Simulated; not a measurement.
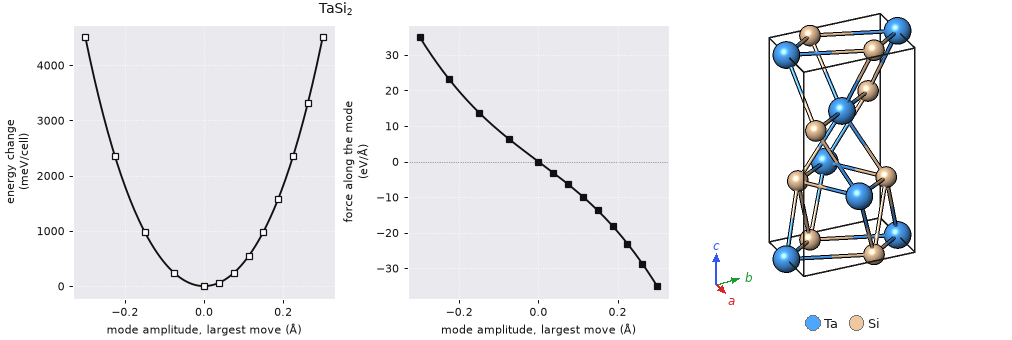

Plotted: energy change and force along the mode against mode amplitude for TaSi₂, space group P6_422 (No. 181). The cell is drawn beside the plot.

Starting cell:
```yaml
crystal:
  lattice:
    - [4.76099, 0.00000, 0.00000]
    - [-2.38050, 4.12314, 0.00000]
    - [0.00000, 0.00000, 6.55614]
  atoms:
    - { symbol: Ta, position: [0.50000, 0.00000, 0.00000] }
    - { symbol: Ta, position: [0.50000, 0.50000, 0.66667] }
    - { symbol: Ta, position: [0.00000, 0.50000, 0.33333] }
    - { symbol: Si, position: [0.15928, 0.31857, 0.00000] }
    - { symbol: Si, position: [0.84072, 0.15928, 0.66667] }
    - { symbol: Si, position: [0.68143, 0.84072, 0.33333] }
    - { symbol: Si, position: [0.84072, 0.68143, 0.00000] }
    - { symbol: Si, position: [0.15928, 0.84072, 0.66667] }
    - { symbol: Si, position: [0.31857, 0.15928, 0.33333] }
```

Displacement pattern for amplitude 1 (x, y, z for each atom, in the order of the cell):
```json
{"atom": "Ta1", "x": "-0.10", "y": "0.00", "z": "0.01"}
{"atom": "Ta2", "x": "0.05", "y": "0.09", "z": "0.01"}
{"atom": "Ta3", "x": "0.05", "y": "-0.09", "z": "0.01"}
{"atom": "Si4", "x": "0.00", "y": "0.00", "z": "0.91"}
{"atom": "Si5", "x": "0.05", "y": "0.09", "z": "-0.99"}
{"atom": "Si6", "x": "0.00", "y": "0.00", "z": "0.91"}
{"atom": "Si7", "x": "-0.11", "y": "0.00", "z": "-0.99"}
{"atom": "Si8", "x": "0.00", "y": "0.00", "z": "0.91"}
{"atom": "Si9", "x": "0.05", "y": "-0.09", "z": "-0.99"}
```

Method: a normal mode of the cell frozen into a crystal at growing amplitude, by plane-wave density functional theory with PAW datasets, free energies less that of the undisturbed cell; scalar-relativistic. Level: PBEsol, no spin polarisation.

- wave cutoff: 420 eV
- k mesh: 12×12×6
- occupations: Gaussian
- smearing width: 0.15 eV
- k shift: (0, 0, 0) (mesh steps)
- start: relaxed

The points at mode amplitude −0.225, −0.075, 0.15 and 0.3 follow from computed ones by symmetry.

Is the given structure stable along this path?

Answer. Yes: the energy rises on both sides of the starting structure, which is therefore a minimum along this path.

How does the force along the mode vary with mode amplitude?

Answer. It falls from 35.0 eV/Å at mode amplitude −0.3000 Å to −35.0 eV/Å at 0.3000 Å, and changes sign near 0.000 Å.

What does the calculation give for the harmonic force constant k (E = k x²/2 near the start)?

Answer. 82.9 eV/Å².

What does the calculation give for the phonon wavenumber?

Answer. 376 cm⁻¹.

Time and hardware: 9 of the runs behind this (PBEsol single point; inputs of 9 atoms) took 29 to 60 s of wall time each (median 35 s), on 2 threads of AMD EPYC (Zen 3) or Arm Neoverse V2. Launch command: `dft run input.yaml --threads 2 --pin off --max-ram 5120MiB --backend cpu --events-out ev --progress --plain --runs-dir out`. The hosts were shared with other jobs. The program was a development build.
